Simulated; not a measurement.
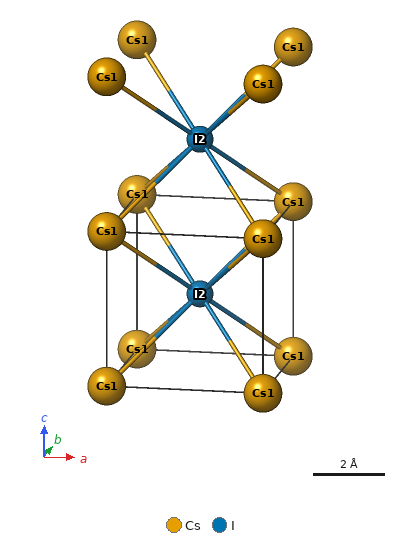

**Figure 1.** The structure as given in the input (ball-and-stick view of the cell of the calculation, repeated 1 × 1 × 2, seen slightly off an axis; atoms are numbered from 1 in the order of the input).

Phonon calculation, with input and output: CsI (part 1 of 2)

- system: CsI (Pm-3m, 2 atoms in the cell)
- method: DFT, PBEsol, all-electron LAPW, scalar-relativistic; harmonic phonons by finite displacements, no spin polarisation

The structure derives from an entry of the Crystallography Open Database. It belongs to a series of runs on one base structure; here: volume scaled by 1.015. Figures and captions count atoms from 1; the log counts them from 0 in places.

The input:
```yaml
crystal:
  lattice:
    - [4.52559606505, 0.0, 0.0]
    - [0.0, 4.52559606505, 0.0]
    - [0.0, 0.0, 4.52559606505]
  atoms:
    - { symbol: Cs, position: [0.0, 0.0, 0.0] }
    - { symbol: I, position: [0.5, 0.5, 0.5] }
kpoints:
  mp_grid: { grid: [6, 6, 6] }
scf:
  occupations: { method: fixed }
hamiltonian:
  xc: pbesol
  pseudopotentials: { kind: all_electron, lapw: { basis_error: 0.0005 } }
phonons:
  qmesh: [2, 2, 2]
  qpath:
    path:
      - [0.0, 0.0, 0.0]
      - [0.0, 0.5, 0.0]
      - [0.5, 0.5, 0.0]
      - [0.0, 0.0, 0.0]
      - [0.5, 0.5, 0.5]
      - [0.0, 0.5, 0.0]
      - [0.5, 0.5, 0.5]
      - [0.5, 0.5, 0.0]
    npoints: 6
  temperatures: { t_min: 0, t_max: 1000, t_step: 100 }
```

Launched with:
```bash
dft run input.yaml --threads 1 --pin off --max-ram 3072MiB --backend cpu --events-out ev --progress --plain --runs-dir out
```

Log:
```
LAPW: plane waves up to 5.333 Å⁻¹, error target 5.0e-4 eV per atom; small_component_spin mean_spin; I in spheres of 1.898 Å, 25 of its electrons in bands, Dirac shells []; Cs in spheres of 1.903 Å, 25 of its electrons in bands, Dirac shells [] (how accurate: hamiltonian.pseudopotentials.lapw.basis_error, Limitations)
Engine: dft, x86_64-unknown-linux-gnu
Pseudopotentials: kind: all_electron
Pseudopotential: Cs, LAPW, valence charge 25, lapw/all_electron/scalar/gaussian/Cs, Koelling and Harmon's equation, gaussian nucleus
Pseudopotential: I, LAPW, valence charge 25, lapw/all_electron/scalar/gaussian/I, Koelling and Harmon's equation, gaussian nucleus
Functional definition: PBEsol
  exchange = pbesol_x
  correlation = pbesol_c
davidson cushion auto → on  (no smearing: the cushion is to keep the highest requested band from converging to the state above it; pin scf.eigensolver.cushion to override)
Crystal: 4 atoms, lattice volume = 185.378 Å³
Basis set: ecut = 108.37170731612125 eV, 487 PW (Γ), FFT grids on a1, a2, a2+a3, exchange–correlation at level 2
Bands: 60, of which v1, the nominal top of the filled ones, is band 50 counted from 1 (49 counted from 0)
Symmetry: 32 space group operations
k-points: 24 of 108
Non-local potential: Cs, projectors of the file, none
Non-local potential: I, projectors of the file, none
Initial density: superposition of atomic densities (chi_scale 0.1, normalization cell, long waves kept (reshape's long-wave potential 0.00 eV rms))
Initial wavefunctions: plane waves of lowest kinetic energy (no species holds an atomic orbital)
Functional: x = pbesol(κ = 0.804, μ = 0.12345679012345678), c = pbesol(β = 0.046)
iter 1 solved again at ethr=4.62e-4 eV; its pass at ethr=1.00e-1 eV (dr2=4.62e-1 eV) is discarded
SCF iter   1: F=—  HF=-810730.207322 eV  |F-HF|=—  |Δ(HF+E_count)|=         —  Δρ=8.32e-3  dr2=4.62e-1  ethr=4.62e-4  ⟨swp⟩=2.9  Hψ=8742  notcnv=0
preconditioner: auto → Resta (q_TF=auto, 2.462 Å⁻¹)  ε∞=2.7  [insulator: Δε(μ)=4.218 eV  Ē_g=11.191 eV  n_scr=46 (ndim 8)  ℏωp=14.4 eV  f_vac=0.077  ε∞_Penn≈2.7]
SCF iter   2: F=—  HF=-810729.987187 eV  |F-HF|=—  |Δ(HF+E_count)|=   2.20e-1  Δρ=4.47e-3  dr2=1.42e-1  ethr=4.62e-4  ⟨swp⟩=2.8  Hψ=4947  notcnv=0
SCF iter   3: F=—  HF=-810729.971101 eV  |F-HF|=—  |Δ(HF+E_count)|=   1.61e-2  Δρ=2.25e-3  dr2=3.78e-2  ethr=1.42e-4  ⟨swp⟩=2.1  Hψ=4857  notcnv=0
iter 4 solved again at ethr=8.23e-7 eV; its pass at ethr=3.78e-5 eV (dr2=8.23e-4 eV) is discarded
SCF iter   4: F=—  HF=-810729.975134 eV  |F-HF|=—  |Δ(HF+E_count)|=   4.03e-3  Δρ=4.05e-4  dr2=8.23e-4  ethr=8.23e-7  ⟨swp⟩=2.2  Hψ=8245  notcnv=0
SCF iter   5: F=—  HF=-810729.974530 eV  |F-HF|=—  |Δ(HF+E_count)|=   6.05e-4  Δρ=1.09e-4  dr2=2.08e-5  ethr=8.23e-7  ⟨swp⟩=3.8  Hψ=5332  notcnv=0
SCF iter   6: F=—  HF=-810729.974559 eV  |F-HF|=—  |Δ(HF+E_count)|=   2.96e-5  Δρ=3.73e-5  dr2=2.94e-6  ethr=2.08e-8  ⟨swp⟩=4.0  Hψ=5482  notcnv=0
SCF iter   7: F=—  HF=-810729.974553 eV  |F-HF|=—  |Δ(HF+E_count)|=   6.25e-6  Δρ=1.77e-5  dr2=7.71e-7  ethr=2.94e-9  ⟨swp⟩=3.0  Hψ=5256  notcnv=0
SCF iter   8: F=—  HF=-810729.974555 eV  |F-HF|=—  |Δ(HF+E_count)|=   1.47e-6  Δρ=3.20e-6  dr2=3.55e-8  ethr=7.71e-10  ⟨swp⟩=3.8  Hψ=5425  notcnv=0
SCF iter   9: F=—  HF=-810729.974555 eV  |F-HF|=—  |Δ(HF+E_count)|=   4.68e-8  Δρ=6.84e-7  dr2=1.79e-9  ethr=3.55e-11  ⟨swp⟩=3.3  Hψ=5352  notcnv=0  defer=2
SCF iter  10: F=-810729.974555 eV  HF=-810729.974555 eV  |F-HF|=2.33e-10  |Δ(HF+E_count)|=   1.16e-9  Δρ=1.01e-7  dr2=4.21e-11  ethr=7.96e-12 (applied; sched 1.79e-12)  ⟨swp⟩=3.1  Hψ=5108  notcnv=0  defer=3
SCF 1 converged in 10 iterations: F = -810729.974555 eV  dr2 = 4.21e-11
Symmetry: 2 space group operations
k-points: 40 of 108 (time reversal used)
Initial density: handed on by an earlier stage of this run
Initial wavefunctions: plane waves of lowest kinetic energy (no species holds an atomic orbital; no wavefunctions were taken with the density)
iter 1 solved again at ethr=1.23e-8 eV; its pass at ethr=1.00e-1 eV (dr2=1.23e-5 eV) is discarded
SCF iter   1: F=—  HF=-810729.974518 eV  |F-HF|=—  |Δ(HF+E_count)|=         —  Δρ=3.65e-5  dr2=1.07e-5  ethr=1.23e-8  ⟨swp⟩=8.2  Hψ=20715  notcnv=0
preconditioner: auto → Resta (q_TF=auto, 2.462 Å⁻¹)  ε∞=2.7  [insulator: Δε(μ)=3.803 eV  Ē_g=11.126 eV  n_scr=46 (ndim 8)  ℏωp=14.4 eV  f_vac=0.175  ε∞_Penn≈2.7]
SCF iter   2: F=—  HF=-810729.974509 eV  |F-HF|=—  |Δ(HF+E_count)|=   8.36e-6  Δρ=1.34e-5  dr2=1.09e-6  ethr=1.07e-8  ⟨swp⟩=3.0  Hψ=8497  notcnv=0
SCF iter   3: F=—  HF=-810729.974509 eV  |F-HF|=—  |Δ(HF+E_count)|=   9.63e-8  Δρ=6.69e-6  dr2=2.70e-7  ethr=1.09e-9  ⟨swp⟩=3.0  Hψ=8469  notcnv=0
iter 4 solved again at ethr=8.34e-12 eV; its pass at ethr=2.70e-10 eV (dr2=8.34e-9 eV) is discarded
SCF iter   4: F=—  HF=-810729.974509 eV  |F-HF|=—  |Δ(HF+E_count)|=   6.71e-8  Δρ=1.43e-6  dr2=8.33e-9  ethr=8.34e-12  ⟨swp⟩=2.1  Hψ=13856  notcnv=0
SCF iter   5: F=—  HF=-810729.974509 eV  |F-HF|=—  |Δ(HF+E_count)|=   6.64e-9  Δρ=3.05e-7  dr2=3.20e-10  ethr=8.33e-12  ⟨swp⟩=3.1  Hψ=8652  notcnv=0
SCF iter   6: F=-810729.974509 eV  HF=-810729.974509 eV  |F-HF|=4.66e-10  |Δ(HF+E_count)|=    0.00e0  Δρ=1.45e-7  dr2=8.17e-11  ethr=7.59e-12 (applied; sched 1.00e-12)  ⟨swp⟩=2.2  Hψ=8167  notcnv=0
SCF 2 converged in 6 iterations: F = -810729.974509 eV  dr2 = 8.17e-11
iter 1 solved again at ethr=2.25e-8 eV; its pass at ethr=1.00e-1 eV (dr2=2.25e-5 eV) is discarded
SCF iter   1: F=—  HF=-810729.974515 eV  |F-HF|=—  |Δ(HF+E_count)|=         —  Δρ=5.34e-5  dr2=2.09e-5  ethr=2.25e-8  ⟨swp⟩=7.9  Hψ=20401  notcnv=0
preconditioner: auto → Resta (q_TF=auto, 2.462 Å⁻¹)  ε∞=2.7  [insulator: Δε(μ)=3.803 eV  Ē_g=11.126 eV  n_scr=46 (ndim 8)  ℏωp=14.4 eV  f_vac=0.176  ε∞_Penn≈2.7]
SCF iter   2: F=—  HF=-810729.974505 eV  |F-HF|=—  |Δ(HF+E_count)|=   9.97e-6  Δρ=2.69e-5  dr2=4.16e-6  ethr=2.09e-8  ⟨swp⟩=2.6  Hψ=8196  notcnv=0
SCF iter   3: F=—  HF=-810729.974505 eV  |F-HF|=—  |Δ(HF+E_count)|=   2.50e-7  Δρ=1.25e-5  dr2=9.05e-7  ethr=4.16e-9  ⟨swp⟩=2.0  Hψ=8161  notcnv=0
iter 4 solved again at ethr=1.87e-11 eV; its pass at ethr=9.05e-10 eV (dr2=1.87e-8 eV) is discarded
SCF iter   4: F=—  HF=-810729.974506 eV  |F-HF|=—  |Δ(HF+E_count)|=   2.38e-7  Δρ=2.40e-6  dr2=1.87e-8  ethr=1.87e-11  ⟨swp⟩=2.1  Hψ=13843  notcnv=0
SCF iter   5: F=—  HF=-810729.974506 eV  |F-HF|=—  |Δ(HF+E_count)|=   1.99e-8  Δρ=5.53e-7  dr2=1.02e-9  ethr=1.87e-11  ⟨swp⟩=3.7  Hψ=8951  notcnv=0
SCF iter   6: F=-810729.974506 eV  HF=-810729.974506 eV  |F-HF|=9.31e-10  |Δ(HF+E_count)|=  1.16e-10  Δρ=3.26e-7  dr2=3.41e-10  ethr=7.92e-12 (applied; sched 1.02e-12)  ⟨swp⟩=3.0  Hψ=8463  notcnv=0
SCF 3 converged in 6 iterations: F = -810729.974506 eV  dr2 = 3.41e-10
Basis set: ecut = 108.37170731612125 eV, 483 PW (Γ), exchange–correlation at level 2
k-points: 20 of 108
iter 1 solved again at ethr=4.62e-4 eV; its pass at ethr=1.00e-1 eV (dr2=4.62e-1 eV) is discarded
SCF iter   1: F=—  HF=-810730.207317 eV  |F-HF|=—  |Δ(HF+E_count)|=         —  Δρ=8.32e-3  dr2=4.62e-1  ethr=4.62e-4  ⟨swp⟩=2.9  Hψ=7293  notcnv=0
preconditioner: auto → Resta (q_TF=auto, 2.462 Å⁻¹)  ε∞=2.7  [insulator: Δε(μ)=4.218 eV  Ē_g=11.189 eV  n_scr=46 (ndim 8)  ℏωp=14.4 eV  f_vac=0.068  ε∞_Penn≈2.7]
SCF iter   2: F=—  HF=-810729.987191 eV  |F-HF|=—  |Δ(HF+E_count)|=   2.20e-1  Δρ=4.47e-3  dr2=1.42e-1  ethr=4.62e-4  ⟨swp⟩=2.9  Hψ=4118  notcnv=0
SCF iter   3: F=—  HF=-810729.971103 eV  |F-HF|=—  |Δ(HF+E_count)|=   1.61e-2  Δρ=2.25e-3  dr2=3.78e-2  ethr=1.42e-4  ⟨swp⟩=2.4  Hψ=4058  notcnv=0
iter 4 solved again at ethr=8.24e-7 eV; its pass at ethr=3.78e-5 eV (dr2=8.24e-4 eV) is discarded
SCF iter   4: F=—  HF=-810729.975135 eV  |F-HF|=—  |Δ(HF+E_count)|=   4.03e-3  Δρ=4.05e-4  dr2=8.23e-4  ethr=8.24e-7  ⟨swp⟩=2.2  Hψ=6870  notcnv=0
SCF iter   5: F=—  HF=-810729.974530 eV  |F-HF|=—  |Δ(HF+E_count)|=   6.05e-4  Δρ=1.09e-4  dr2=2.08e-5  ethr=8.23e-7  ⟨swp⟩=3.8  Hψ=4449  notcnv=0
SCF iter   6: F=—  HF=-810729.974559 eV  |F-HF|=—  |Δ(HF+E_count)|=   2.96e-5  Δρ=3.74e-5  dr2=2.94e-6  ethr=2.08e-8  ⟨swp⟩=4.0  Hψ=4561  notcnv=0
SCF iter   7: F=—  HF=-810729.974553 eV  |F-HF|=—  |Δ(HF+E_count)|=   6.12e-6  Δρ=1.77e-5  dr2=7.74e-7  ethr=2.94e-9  ⟨swp⟩=3.1  Hψ=4397  notcnv=0
SCF iter   8: F=—  HF=-810729.974555 eV  |F-HF|=—  |Δ(HF+E_count)|=   1.47e-6  Δρ=3.20e-6  dr2=3.54e-8  ethr=7.74e-10  ⟨swp⟩=4.0  Hψ=4528  notcnv=0  defer=2
SCF iter   9: F=—  HF=-810729.974555 eV  |F-HF|=—  |Δ(HF+E_count)|=   4.59e-8  Δρ=6.84e-7  dr2=1.79e-9  ethr=3.54e-11  ⟨swp⟩=3.5  Hψ=4469  notcnv=0  defer=3
SCF iter  10: F=-810729.974555 eV  HF=-810729.974555 eV  |F-HF|=4.66e-10  |Δ(HF+E_count)|=  9.31e-10  Δρ=9.84e-8  dr2=4.05e-11  ethr=7.92e-12 (applied; sched 1.79e-12)  ⟨swp⟩=3.0  Hψ=4254  notcnv=0  defer=1
SCF 4 converged in 10 iterations: F = -810729.974555 eV  dr2 = 4.05e-11
k-points: 34 of 108 (time reversal used)
iter 1 solved again at ethr=6.74e-9 eV; its pass at ethr=1.00e-1 eV (dr2=6.74e-6 eV) is discarded
SCF iter   1: F=—  HF=-810729.974515 eV  |F-HF|=—  |Δ(HF+E_count)|=         —  Δρ=2.68e-5  dr2=4.76e-6  ethr=6.74e-9  ⟨swp⟩=8.9  Hψ=18013  notcnv=0
preconditioner: auto → Resta (q_TF=auto, 2.462 Å⁻¹)  ε∞=2.7  [insulator: Δε(μ)=3.803 eV  Ē_g=11.125 eV  n_scr=46 (ndim 8)  ℏωp=14.4 eV  f_vac=0.169  ε∞_Penn≈2.7]
SCF iter   2: F=—  HF=-810729.974506 eV  |F-HF|=—  |Δ(HF+E_count)|=   8.42e-6  Δρ=1.36e-5  dr2=1.24e-6  ethr=4.76e-9  ⟨swp⟩=3.0  Hψ=7197  notcnv=0
SCF iter   3: F=—  HF=-810729.974506 eV  |F-HF|=—  |Δ(HF+E_count)|=   9.17e-8  Δρ=6.40e-6  dr2=2.79e-7  ethr=1.24e-9  ⟨swp⟩=3.0  Hψ=7236  notcnv=0  defer=1
iter 4 solved again at ethr=7.80e-12 eV; its pass at ethr=2.79e-10 eV (dr2=7.80e-9 eV) is discarded
SCF iter   4: F=—  HF=-810729.974506 eV  |F-HF|=—  |Δ(HF+E_count)|=   3.54e-8  Δρ=1.50e-6  dr2=7.79e-9  ethr=7.80e-12  ⟨swp⟩=2.4  Hψ=11791  notcnv=0  defer=1
SCF iter   5: F=—  HF=-810729.974506 eV  |F-HF|=—  |Δ(HF+E_count)|=   4.66e-9  Δρ=3.07e-7  dr2=2.74e-10  ethr=8.15e-12 (applied; sched 7.79e-12)  ⟨swp⟩=3.0  Hψ=7433  notcnv=0
SCF iter   6: F=-810729.974506 eV  HF=-810729.974506 eV  |F-HF|=3.49e-10  |Δ(HF+E_count)|=  2.33e-10  Δρ=2.04e-7  dr2=1.51e-10  ethr=7.55e-12 (applied; sched 1.00e-12)  ⟨swp⟩=2.0  Hψ=6936  notcnv=0
SCF 5 converged in 6 iterations: F = -810729.974506 eV  dr2 = 1.51e-10
iter 1 solved again at ethr=2.72e-8 eV; its pass at ethr=1.00e-1 eV (dr2=2.72e-5 eV) is discarded
SCF iter   1: F=—  HF=-810729.974518 eV  |F-HF|=—  |Δ(HF+E_count)|=         —  Δρ=5.50e-5  dr2=2.52e-5  ethr=2.72e-8  ⟨swp⟩=8.1  Hψ=17248  notcnv=0
SCF iter   2: F=—  HF=-810729.974505 eV  |F-HF|=—  |Δ(HF+E_count)|=   1.32e-5  Δρ=2.82e-5  dr2=4.85e-6  ethr=2.52e-8  ⟨swp⟩=3.0  Hψ=7036  notcnv=0  defer=1
SCF iter   3: F=—  HF=-810729.974505 eV  |F-HF|=—  |Δ(HF+E_count)|=   6.78e-8  Δρ=1.31e-5  dr2=1.07e-6  ethr=4.85e-9  ⟨swp⟩=2.4  Hψ=6950  notcnv=0  defer=2
iter 4 solved again at ethr=4.12e-11 eV; its pass at ethr=1.07e-9 eV (dr2=4.12e-8 eV) is discarded
SCF iter   4: F=—  HF=-810729.974505 eV  |F-HF|=—  |Δ(HF+E_count)|=   1.87e-7  Δρ=2.96e-6  dr2=4.12e-8  ethr=4.12e-11  ⟨swp⟩=2.0  Hψ=11764  notcnv=0
SCF iter   5: F=—  HF=-810729.974505 eV  |F-HF|=—  |Δ(HF+E_count)|=   2.03e-8  Δρ=6.67e-7  dr2=1.67e-9  ethr=4.12e-11  ⟨swp⟩=3.1  Hψ=7420  notcnv=0
SCF iter   6: F=-810729.974505 eV  HF=-810729.974505 eV  |F-HF|=1.16e-10  |Δ(HF+E_count)|=  9.31e-10  Δρ=3.35e-7  dr2=4.13e-10  ethr=7.92e-12 (applied; sched 1.67e-12)  ⟨swp⟩=3.0  Hψ=7268  notcnv=0
SCF 6 converged in 6 iterations: F = -810729.974505 eV  dr2 = 4.13e-10
Basis set: ecut = 108.37170731612125 eV, 531 PW (Γ), FFT grids on a1, a2, 2a1−a2+a3, exchange–correlation at level 2
Symmetry: 96 space group operations
k-points: 10 of 108
iter 1 solved again at ethr=4.62e-4 eV; its pass at ethr=1.00e-1 eV (dr2=4.62e-1 eV) is discarded
```

Run time: the PBEsol phonon run behind this needed 3.3 min (wall time) on one thread of Intel Xeon Platinum 8488C (Sapphire Rapids), with a peak memory of 0.53 GiB. The host was shared, and the program was a development build.
